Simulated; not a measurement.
System: Al3GaN4, space group P-43m, 8 atoms in the cell.

```cif
data_structure
_symmetry_space_group_name_H-M 'P-43m'
_symmetry_Int_Tables_number 215
_cell_length_a 4.4072
_cell_length_b 4.4072
_cell_length_c 4.4072
_cell_angle_alpha 90.000
_cell_angle_beta 90.000
_cell_angle_gamma 90.000
_cell_volume 85.60
loop_
_atom_site_label
_atom_site_type_symbol
_atom_site_symmetry_multiplicity
_atom_site_Wyckoff_symbol
_atom_site_fract_x
_atom_site_fract_y
_atom_site_fract_z
_atom_site_occupancy
Al1 Al 3 c 0.50000 0.50000 0.00000 1
Ga1 Ga 1 a 0.00000 0.00000 0.00000 1
N1 N 4 e 0.74471 0.74471 0.25529 1
```

Computed with an electronic-structure code: DFT PBEsol, scalar-relativistic, plane waves, PAW, no spin polarisation, 6×6×6 k mesh, 420 eV cutoff, Gaussian smearing of 0.02 eV.

What does rigid-band transport give for the Seebeck coefficient?

At 300 K and 10¹⁹ cm⁻³ the Seebeck coefficient is 532 μV/K for holes and −296 μV/K for electrons; the larger size for holes shows the larger density-of-states mass of the valence band. At 300 K it goes from 730 to 145 μV/K for holes and from −492 to −29 μV/K for electrons between 10¹⁸ cm⁻³ and 10²¹ cm⁻³, so its size falls as carriers are added. At 10¹⁹ cm⁻³ the hole value goes from 532 to 652 μV/K on heating to 900 K. The largest power factor over τ is for p type at 10²¹ cm⁻³ and 900 K, about 13 × 10¹¹ W m⁻¹ K⁻² s⁻¹.

The bands are interpolated from a finite k mesh, so the values are approximate.

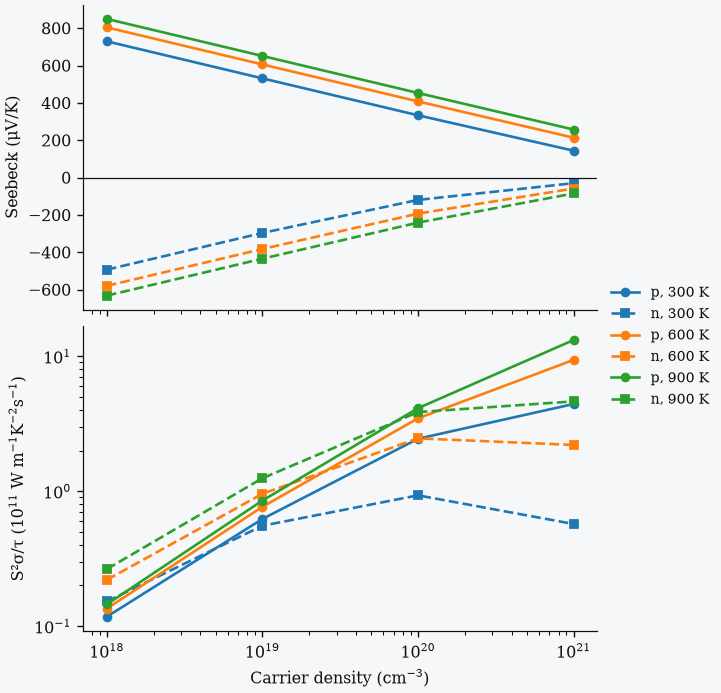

Seebeck coefficient and power factor over the relaxation time against doping (rigid bands, constant relaxation time).

Cost: the run behind this (8 atoms in its input, 2 SCF iterations) took 1.9 min (wall time) on 2 threads of Arm Neoverse V1, with a peak memory of 0.86 GiB. Command: `dft run input.yaml --threads 2 --pin off --max-ram 6144MiB --backend cpu --events-out ev --progress --plain --runs-dir out`. The host was shared, so the time is rough. The program was a development build.
